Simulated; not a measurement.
Al$_{6}$CoIr$_{5}$

Input

```
crystal:
  lattice:
    - [2.9885220288, 0.0, 0.0]
    - [0.0, 4.2264083846, 0.0]
    - [0.0, 0.0, 12.6792251538]
  atoms:
    - { symbol: Al, position: [0.0, 0.0, 0.0] }
    - { symbol: Al, position: [0.0, 0.5, 0.1666666667] }
    - { symbol: Co, position: [0.5, 0.5, 0.0] }
    - { symbol: Ir, position: [0.5, 0.0, 0.1666666667] }
    - { symbol: Al, position: [0.0, 0.0, 0.3333333333] }
    - { symbol: Al, position: [0.0, 0.5, 0.5] }
    - { symbol: Ir, position: [0.5, 0.5, 0.3333333333] }
    - { symbol: Ir, position: [0.5, 0.0, 0.5] }
    - { symbol: Al, position: [0.0, 0.0, 0.6666666667] }
    - { symbol: Al, position: [0.0, 0.5, 0.8333333333] }
    - { symbol: Ir, position: [0.5, 0.5, 0.6666666667] }
    - { symbol: Ir, position: [0.5, 0.0, 0.8333333333] }
basis:
  ecutwfc: 420
kpoints:
  mp_grid: { grid: [12, 8, 4] }
hamiltonian:
  xc: pbe
scf:
  occupations: { method: gaussian, width: 0.1 }
output:
  forces: true
  stress: true
  eigenvalues: true
  populations: true
  write_density: true
  write_potential: true
  elf: true
  volumetric_format: npy
relax:
  adjacent_minimum: "off"
  f_tol: 0.01
  max_steps: 45
  cell: { stress_tol: 0.05 }
```

Launched as:

```sh
dft run input.yaml --threads 2 --pin off --max-ram 5120MiB --backend cpu --events-out ev --progress --plain --runs-dir out
```

Below, planes, directions and counts refer to the conventional cell (a = 2.99 Å, b = 4.24 Å, c = 12.69 Å, α = 90.00°, β = 90.00°, γ = 90.00°).

The fields are those of the relaxed geometry.

Space group Pmmm; a cell that goes back to a database of computed crystals (as listed there, or changed since), not necessarily the ambient phase; computed without spin polarisation.

Level of theory: DFT PBE, scalar-relativistic, plane waves, PAW.

> What can the converged valence pseudo-density and electron localisation function tell about the bonding?

Al–Co (2.50 Å): the density is about 0.3 e/Å³ at the midpoint; the ELF is about 0.40 at the midpoint.
Al–Ir (2.61 Å): ρ at the midpoint is about 0.4 e/Å³; the ELF is about 0.45 at the midpoint.
Al–Ir (2.66 Å): ρ at the midpoint is about 0.36 e/Å³; the ELF is about 0.45 at the midpoint.

> Does the calculation make it a metal, or give it a gap?

It is metallic or semimetallic at this level of theory: no gap opens.

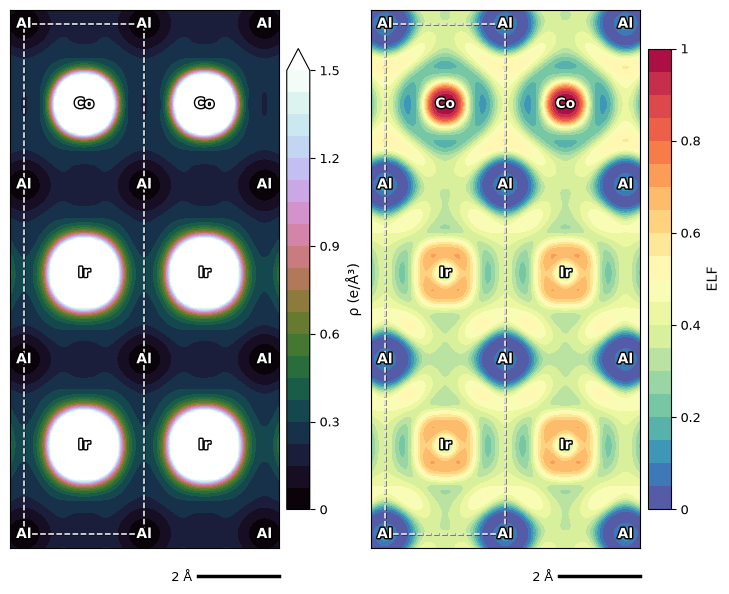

Computed valence pseudo-density and electron localisation function on the (010) plane of the conventional cell, in this order. 

The density is the valence pseudo-density of a PAW calculation; it isn't the true density close to the nuclei.

The PBE cell relaxation behind this (12 atoms in its input) needed 3.4 min (wall time) on 2 threads of Intel Xeon Platinum 8488C (Sapphire Rapids), with a peak memory of 1.1 GiB. The host was shared, so the time is rough. The program was a development build.
